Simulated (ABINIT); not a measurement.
Phonons q calculation of SnS$_{2}$ (part 1 of 3)

System: SnS$_{2}$ (3 atoms in the cell).
Method: Kohn-Sham DFT of a periodic cell, PBEsol, unnamed-code PAW PBE default generated set, frozen core, no spin polarisation (ABINIT 10.8.3).

The structure derives from an entry of the Crystallography Open Database.

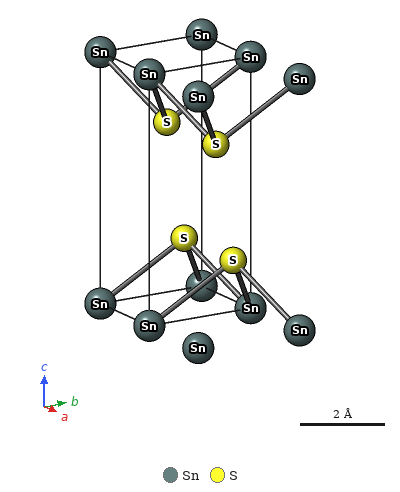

*The input geometry (ball-and-stick view of the cell of the calculation, repeated 2 × 1 × 1, seen slightly off an axis).*

Near neighbours in the crystal (not all of them lie inside the picture): Sn has 6 S at 2.57 Å; S has 3 Sn at 2.57 Å.

The input:
```
# Datasets
ndtset 2

# Pseudopotentials
pp_dirpath "./"
pseudos "Sn.GGA_PBE-dft.xml, S.GGA_PBE-dft.xml"

# Structure
acell 6.9046321057 6.9046321073 11.4591015544
rprim
     1.0000000000     0.0000000000     0.0000000000
    -0.4999999999     0.8660254038     0.0000000000
     0.0000000000     0.0000000000     1.0000000000
ntypat 2
znucl 50 16
natom 3
typat 1 2 2
chkprim 0
chksymtnons 0
tolsym 1.0e-6
xred
            0.0            0.0            0.0
            2/3            1/3   0.7570983500
            1/3            2/3   0.2429016500

# Plane-wave basis
ecut 15.4
pawecutdg 30.8
pawovlp 30
ecutsm 0.5

# k points
ngkpt 6 6 4
nshiftk 1
shiftk 0.0 0.0 0.5

# Exchange and correlation
ixc -116133

# Bands and occupations
nband 13
occopt 1

# SCF cycle
nstep 80
diemac 6.0

# Output
prteig 0
prtebands 0
prtwf 0
prtden 0
prtpot 0

# Dataset 1: ground state
kptopt1 1
tolvrs1 1.0e-11
prtwf1 1
tolwfr1 1.0e-15

# Dataset 2: atomic displacements at q = 0.5 0.0 0.5
rfphon2 1
rfatpol2 1 3
rfdir2 1 1 1
getwfk2 1
kptopt2 3
nqpt2 1
qpt2 1/2 0.0 1/2
tolvrs2 1.0e-8
```

Run on 4 threads of Intel Xeon (Granite Rapids), 16 GiB of memory available, shared host.

Launch command:
```bash
mpirun --bind-to none -np 4 abinit run.abi > log 2>&1
```

Output:
```
.Version 10.8.3 of ABINIT
 DATASET    1 : space group P-3 m 1 (#164); Bravais hP (primitive hexag.)
================================================================================
 Values of the parameters that define the memory need for DATASET  1.
     intxc =       0    ionmov =       0      iscf =      17    lmnmax =      32
     lnmax =       8     mgfft =      45  mpssoang =       4    mqgrid =    3001
     natom =       3  nloc_mem =       2    nspden =       1   nspinor =       1
    nsppol =       1      nsym =      12    n1xccc =       1    ntypat =       2
    occopt =       1   xclevel =       2
       mpw =        1386          nfft =       32805          nkpt =          20
Pmy_natom=         1
 PAW method is used; the additional fine FFT grid is defined by:
   mgfftf=        60    nfftf =     77760
================================================================================
================================================================================

 DATASET    2 : space group P-3 m 1 (#164); Bravais hP (primitive hexag.)
================================================================================
 Values of the parameters that define the memory need for DATASET  2 (RF).
     intxc =       0      iscf =       7    lmnmax =      32     lnmax =       8
     mgfft =      45  mpssoang =       4    mqgrid =    3001     natom =       3
  nloc_mem =       2    nspden =       1   nspinor =       1    nsppol =       1
      nsym =      12    n1xccc =       1    ntypat =       2    occopt =       1
   xclevel =       2
      nfft =       32805          nkpt =         144
Pmy_natom=         1
================================================================================
================================================================================

--------------------------------------------------------------------------------
------------- Echo of variables that govern the present computation ------------
--------------------------------------------------------------------------------
 -outvars: echo values of preprocessed input variables --------
            acell      6.9046321057E+00  6.9046321073E+00  1.1459101554E+01 Bohr
              amu      1.18710000E+02  3.20660000E+01
          chkprim           0
      chksymtnons           0
           diemac      6.00000000E+00
             ecut      1.54000000E+01 Hartree
           ecutsm      5.00000000E-01 Hartree
           getwfk1          0
           getwfk2          1
             iscf1         17
             iscf2          7
              ixc     -116133
           jdtset        1    2
                       outvar_i_n : Printing only first  50 k-points.
           kptopt1          1
           kptopt2          3
         kptrlatt        6    0    0      0    6    0      0    0    4
          kptrlen      4.14277926E+01
            natom           3
            nband1         13
            nband2         13
           ndtset           2
            ngfft          27      27      45
          ngfftdg          36      36      60
             nkpt1         20
             nkpt2        144
             nqpt1          0
             nqpt2          1
            nstep          80
             nsym          12
           ntypat           2
        optdriver1          0
        optdriver2          1
        pawecutdg      3.08000000E+01 Hartree
          pawovlp      3.0000000000E+01
         pawxcdev           0
           prtden           0
        prtebands           0
           prteig           0
            prtwf1          1
            prtwf2          0
              qpt1     0.00000000E+00  0.00000000E+00  0.00000000E+00
              qpt2     5.00000000E-01  0.00000000E+00  5.00000000E-01
           rfphon1          0
           rfphon2          1
            rprim      1.0000000000E+00  0.0000000000E+00  0.0000000000E+00
                      -4.9999999990E-01  8.6602540380E-01  0.0000000000E+00
                       0.0000000000E+00  0.0000000000E+00  1.0000000000E+00
           shiftk      0.00000000E+00  0.00000000E+00  5.00000000E-01
          spgroup         164
           tolsym      1.00000000E-06
           tolvrs1     1.00000000E-11
           tolvrs2     1.00000000E-08
           tolwfr1     1.00000000E-15
           tolwfr2     0.00000000E+00
            typat      1  2  2
           useylm           1
                       outvars : Printing only first  50 k-points.
           xangst      0.0000000000E+00  0.0000000000E+00  0.0000000000E+00
                       1.8268869787E+00  1.0547536892E+00  4.5909651988E+00
                      -3.8642635452E-11  2.1095073785E+00  1.4729301971E+00
            xcart      0.0000000000E+00  0.0000000000E+00  0.0000000000E+00
                       3.4523160528E+00  1.9931956029E+00  8.6756668793E+00
                      -7.3023997788E-11  3.9863912059E+00  2.7834346751E+00
             xred      0.0000000000E+00  0.0000000000E+00  0.0000000000E+00
                       6.6666666667E-01  3.3333333333E-01  7.5709835000E-01
                       3.3333333333E-01  6.6666666667E-01  2.4290165000E-01
            znucl       50.00000   16.00000

================================================================================

 chkinp: Checking input parameters for consistency, jdtset=   1.

 chkinp: Checking input parameters for consistency, jdtset=   2.

================================================================================
== DATASET  1 ==================================================================

--- !DatasetInfo
iteration_state: {dtset: 1, }
dimensions: {natom: 3, nkpt: 20, mband: 13, nsppol: 1, nspinor: 1, nspden: 1, mpw: 1386, }
cutoff_energies: {ecut:  15.4, pawecutdg:  30.8, }
electrons: {nelect:   2.60000000E+01, charge:   0.00000000E+00, occopt:   1.00000000E+00, tsmear:   1.00000000E-02, }
meta: {optdriver: 0, ionmov: 0, optcell: 0, iscf: 17, paral_kgb: 0, }
...

 Real(R)+Recip(G) space primitive vectors, cartesian coordinates (Bohr,Bohr^-1):
 R(1)=  6.9046321  0.0000000  0.0000000  G(1)=  0.1448303  0.0836178  0.0000000
 R(2)= -3.4523161  5.9795868  0.0000000  G(2)=  0.0000000  0.1672356  0.0000000
 R(3)=  0.0000000  0.0000000 11.4591016  G(3)=  0.0000000  0.0000000  0.0872669
 Unit cell volume ucvol=  4.7311017E+02 bohr^3
 Angles (23,13,12)=  9.00000000E+01  9.00000000E+01  1.20000000E+02 degrees

 Coarse grid specifications (used for wave-functions):

 getcut: wavevector=  0.0000  0.0000  0.0000  ngfft=  27  27  45
         ecut(hartree)=     15.400   => boxcut(ratio)=   2.13371

 Fine grid specifications (used for densities):

 getcut: wavevector=  0.0000  0.0000  0.0000  ngfft=  36  36  60
         ecut(hartree)=     30.800   => boxcut(ratio)=   2.08700

--- Pseudopotential description ------------------------------------------------
- pspini: atom type   1  psp file is ./Sn.GGA_PBE-dft.xml
 Pseudopotential format is: paw10
 basis_size (lnmax)=  8 (lmn_size= 32), orbitals=   0   0   1   1   2   2   3   3
 Spheres core radius: rc_sph= 2.63805767
 Shapefunction is NUMERIC type: directly read from atomic data file
 Radius for shape functions =  2.63805767
 Compensation charge density is not taken into account in XC energy/potential

- pspini: atom type   2  psp file is ./S.GGA_PBE-dft.xml
 Pseudopotential format is: paw10
 basis_size (lnmax)=  6 (lmn_size= 18), orbitals=   0   0   1   1   2   2
 Spheres core radius: rc_sph= 2.49065903
 Shapefunction is NUMERIC type: directly read from atomic data file
 Radius for shape functions =  2.49065903
 Compensation charge density is not taken into account in XC energy/potential

   2.32987471E+03                                ecore*ucvol(ha*bohr**3)
--------------------------------------------------------------------------------

================================================================================

--- !BeginCycle
iteration_state: {dtset: 1, }
solver: {iscf: 17, nstep: 80, nline: 4, wfoptalg: 10, }
tolerances: {tolwfr: 1.00E-15, tolvrs: 1.00E-11, }
...

     iter   Etot(hartree)      deltaE(h)  residm     nres2
 ETOT  1  -89.927823921901    -8.993E+01 3.127E-01 8.793E-01
 ETOT  2  -90.322759868499    -3.949E-01 5.124E-02 6.503E-01
 ETOT  3  -90.348054375011    -2.529E-02 4.080E-02 2.079E-01
 ETOT  4  -90.357827974423    -9.774E-03 1.446E-02 4.309E-03
 ETOT  5  -90.360981554151    -3.154E-03 9.254E-03 4.762E-04
 ETOT  6  -90.361896407293    -9.149E-04 1.346E-03 1.027E-04
 ETOT  7  -90.362153659153    -2.573E-04 8.227E-04 1.279E-05
 ETOT  8  -90.362227652935    -7.399E-05 1.104E-04 5.119E-06
 ETOT  9  -90.362248665055    -2.101E-05 6.849E-05 8.306E-07
 ETOT 10  -90.362254839197    -6.174E-06 9.109E-06 1.691E-07
 ETOT 11  -90.362256704462    -1.865E-06 5.720E-06 2.921E-08
 ETOT 12  -90.362257280172    -5.757E-07 9.568E-07 1.449E-08
 ETOT 13  -90.362257462000    -1.818E-07 4.817E-07 1.161E-09
 ETOT 14  -90.362257520800    -5.880E-08 1.462E-07 1.222E-09
 ETOT 15  -90.362257540274    -1.947E-08 4.079E-08 3.100E-10
 ETOT 16  -90.362257546867    -6.593E-09 2.235E-08 1.972E-10
 ETOT 17  -90.362257549154    -2.287E-09 4.164E-09 3.016E-11
 ETOT 18  -90.362257549961    -8.072E-10 3.427E-09 1.257E-11
 ETOT 19  -90.362257550251    -2.894E-10 6.163E-10 1.846E-12
 ETOT 20  -90.362257550358    -1.071E-10 5.256E-10 2.598E-12
 ETOT 21  -90.362257550396    -3.851E-11 9.195E-11 1.230E-12
 ETOT 22  -90.362257550411    -1.495E-11 8.070E-11 2.673E-13
 ETOT 23  -90.362257550417    -6.054E-12 1.369E-11 1.314E-12
 ETOT 24  -90.362257550420    -2.387E-12 1.238E-11 8.888E-14
 ETOT 25  -90.362257550420    -5.826E-13 2.015E-12 8.208E-14
 ETOT 26  -90.362257550421    -3.695E-13 1.910E-12 1.502E-14
 ETOT 27  -90.362257550421    -3.979E-13 2.999E-13 2.408E-14
 ETOT 28  -90.362257550420     7.390E-13 2.943E-13 1.284E-14
 ETOT 29  -90.362257550421    -5.826E-13 4.450E-14 1.224E-14
 ETOT 30  -90.362257550420     1.165E-12 4.562E-14 4.967E-14
 ETOT 31  -90.362257550421    -1.336E-12 6.339E-15 1.641E-14
 ETOT 32  -90.362257550421     1.137E-13 6.979E-15 1.038E-14
 ETOT 33  -90.362257550421     1.990E-13 9.971E-16 3.720E-15

 At SCF step   33  max residual=  9.97E-16 < tolwfr=  1.00E-15 AND nres2   =  3.72E-15 < tolvrs=  1.00E-11 =>converged.

 Cartesian components of stress tensor (hartree/bohr^3)
  sigma(1 1)= -1.73314110E-07  sigma(3 2)=  0.00000000E+00
  sigma(2 2)= -1.73319308E-07  sigma(3 1)=  0.00000000E+00
  sigma(3 3)=  4.06756798E-07  sigma(2 1)=  1.90674756E-13

--- !ResultsGS
iteration_state: {dtset: 1, }
comment   : Summary of ground state results
lattice_vectors:
- [  6.9046321,   0.0000000,   0.0000000, ]
- [ -3.4523161,   5.9795868,   0.0000000, ]
- [  0.0000000,   0.0000000,  11.4591016, ]
lattice_lengths: [   6.90463,    6.90463,   11.45910, ]
lattice_angles: [ 90.000,  90.000, 120.000, ] # degrees, (23, 13, 12)
lattice_volume:   4.7311017E+02
convergence: {deltae:  1.990E-13, res2:  3.720E-15, residm:  9.971E-16, diffor: null, }
etotal    :  -9.03622576E+01
entropy   :   0.00000000E+00
fermie    :   2.82741205E-02
cartesian_stress_tensor: # hartree/bohr^3
- [ -1.73314110E-07,   1.90674756E-13,   0.00000000E+00, ]
- [  1.90674756E-13,  -1.73319308E-07,   0.00000000E+00, ]
- [  0.00000000E+00,   0.00000000E+00,   4.06756798E-07, ]
pressure_GPa:  -5.8963E-04
xred      :
- [  0.0000E+00,   0.0000E+00,   0.0000E+00, Sn]
- [  6.6667E-01,   3.3333E-01,   7.5710E-01,  S]
- [  3.3333E-01,   6.6667E-01,   2.4290E-01,  S]
cartesian_forces: # hartree/bohr
- [  2.49585049E-27,   1.44097995E-27,  -0.00000000E+00, ]
- [ -2.49585049E-27,  -4.32293986E-27,   5.06422413E-06, ]
- [  3.58732407E-43,   2.88195990E-27,  -5.06422413E-06, ]
force_length_stats: {min:   2.88195991E-27, max:   5.06422413E-06, mean:   3.37614942E-06, }
...

 Integrated electronic density in atomic spheres:
 ------------------------------------------------
 Atom  Sphere_radius  Integrated_density
    1        2.63806         12.27393590
    2        2.49066          5.26585619
    3        2.49066          5.26585619

================================================================================

 ----iterations are completed or convergence reached----

 Mean square residual over all n,k,spin=   57.482E-17; max=  99.714E-17
 reduced coordinates (array xred) for    3 atoms
       0.000000000000      0.000000000000      0.000000000000
       0.666666666667      0.333333333333      0.757098350000
       0.333333333333      0.666666666667      0.242901650000
 rms dE/dt=  2.7356E-05; max dE/dt=  5.8031E-05; dE/dt below (all hartree)
    1       0.000000000000      0.000000000000      0.000000000000
    2       0.000000000000      0.000000000000     -0.000058031459
    3       0.000000000000     -0.000000000000      0.000058031459

 cartesian coordinates (angstrom) at end:
    1      0.00000000000000     0.00000000000000     0.00000000000000
    2      1.82688697874411     1.05475368923146     4.59096519880683
    3     -0.00000000003864     2.10950737846292     1.47293019709098

 cartesian forces (hartree/bohr) at end:
    1      0.00000000000000     0.00000000000000    -0.00000000000000
    2     -0.00000000000000    -0.00000000000000     0.00000506422413
    3      0.00000000000000     0.00000000000000    -0.00000506422413
 frms,max,avg= 2.3872982E-06 5.0642241E-06   0.000E+00  0.000E+00  0.000E+00 h/b

 cartesian forces (eV/Angstrom) at end:
    1      0.00000000000000     0.00000000000000    -0.00000000000000
    2     -0.00000000000000    -0.00000000000000     0.00026041287532
    3      0.00000000000000     0.00000000000000    -0.00026041287532
 frms,max,avg= 1.2275981E-04 2.6041288E-04   0.000E+00  0.000E+00  0.000E+00 e/A
 length scales=  6.904632105700  6.904632107300 11.459101554400 bohr
              =  3.653773957527  3.653773958374  6.063895395898 angstroms
 Fermi (or HOMO) energy (hartree) =   0.02827   Average Vxc (hartree)=  -0.35920
 Eigenvalues (hartree) for nkpt=  20  k points:
 kpt#   1, nband= 13, wtk=  0.01389, kpt=  0.0000  0.0000  0.1250 (reduced coord)
  -0.73431   -0.73431   -0.73266   -0.73166   -0.73166   -0.47307   -0.40132   -0.16827
   0.00829    0.00829    0.01621    0.02090    0.02090
 prteigrs : prtvol=0 or 1, do not print more k-points.

--- !EnergyTerms
iteration_state     : {dtset: 1, }
comment             : Components of total free energy in Hartree
kinetic             :  1.47121879908343E+01
hartree             :  3.24238539792714E+01
xc                  : -2.09208318487813E+01
Ewald energy        : -5.66825986220421E+01
psp_core            :  4.92459228326064E+00
local_psp           : -6.66183677538840E+01
PAW spherical_terms :  1.79890640335838E+00
total_energy        : -9.03622575679827E+01
total_energy_eV     : -2.45888229274120E+03
...

--- !EnergyTermsDC
iteration_state     : {dtset: 1, }
comment             : '"Double-counting" decomposition of free energy'
band_energy         : -9.72829508051743E+00
Ewald energy        : -5.66825986220421E+01
psp_core            :  4.92459228326064E+00
xc_dc               : -4.34483892977654E+01
PAW spherical_terms :  1.45724331666435E+01
total_energy_dc     : -9.03622575504209E+01
total_energy_dc_eV  : -2.45888229226332E+03
...

--- !EnergyTermsWithPAWCore
iteration_state     : {dtset: 1, }
comment             : 'Components of total free energy, including PAW core contributions'
Total energy        : -6.77903271969371E+03
Total energy DC     : -6.77903271967615E+03
Total energy (eV)   : -1.84466877709729E+05
Total energy DC (eV): -1.84466877709251E+05
...

 Cartesian components of stress tensor (hartree/bohr^3)
  sigma(1 1)= -1.73314110E-07  sigma(3 2)=  0.00000000E+00
  sigma(2 2)= -1.73319308E-07  sigma(3 1)=  0.00000000E+00
  sigma(3 3)=  4.06756798E-07  sigma(2 1)=  1.90674756E-13

-Cartesian components of stress tensor (GPa)         [Pressure= -5.8963E-04 GPa]
- sigma(1 1)= -5.09907717E-03  sigma(3 2)=  0.00000000E+00
- sigma(2 2)= -5.09923010E-03  sigma(3 1)=  0.00000000E+00
- sigma(3 3)=  1.19671982E-02  sigma(2 1)=  5.60984500E-09

================================================================================
== DATASET  2 ==================================================================

--- !DatasetInfo
iteration_state: {dtset: 2, }
dimensions: {natom: 3, nkpt: 144, mband: 13, nsppol: 1, nspinor: 1, nspden: 1, mpw: 1386, }
cutoff_energies: {ecut:  15.4, pawecutdg:  30.8, }
electrons: {nelect:   2.60000000E+01, charge:   0.00000000E+00, occopt:   1.00000000E+00, tsmear:   1.00000000E-02, }
meta: {optdriver: 1, rfphon: 1, }
...

 mkfilename : getwfk/=0, take file _WFK from output of DATASET   1.

 Real(R)+Recip(G) space primitive vectors, cartesian coordinates (Bohr,Bohr^-1):
 R(1)=  6.9046321  0.0000000  0.0000000  G(1)=  0.1448303  0.0836178  0.0000000
 R(2)= -3.4523161  5.9795868  0.0000000  G(2)=  0.0000000  0.1672356  0.0000000
 R(3)=  0.0000000  0.0000000 11.4591016  G(3)=  0.0000000  0.0000000  0.0872669
 Unit cell volume ucvol=  4.7311017E+02 bohr^3
 Angles (23,13,12)=  9.00000000E+01  9.00000000E+01  1.20000000E+02 degrees
 setup1 : take into account q-point for computing boxcut.

 Coarse grid specifications (used for wave-functions):

 getcut: wavevector=  0.5000  0.0000  0.5000  ngfft=  27  27  45
         ecut(hartree)=     15.400   => boxcut(ratio)=   2.05076
```
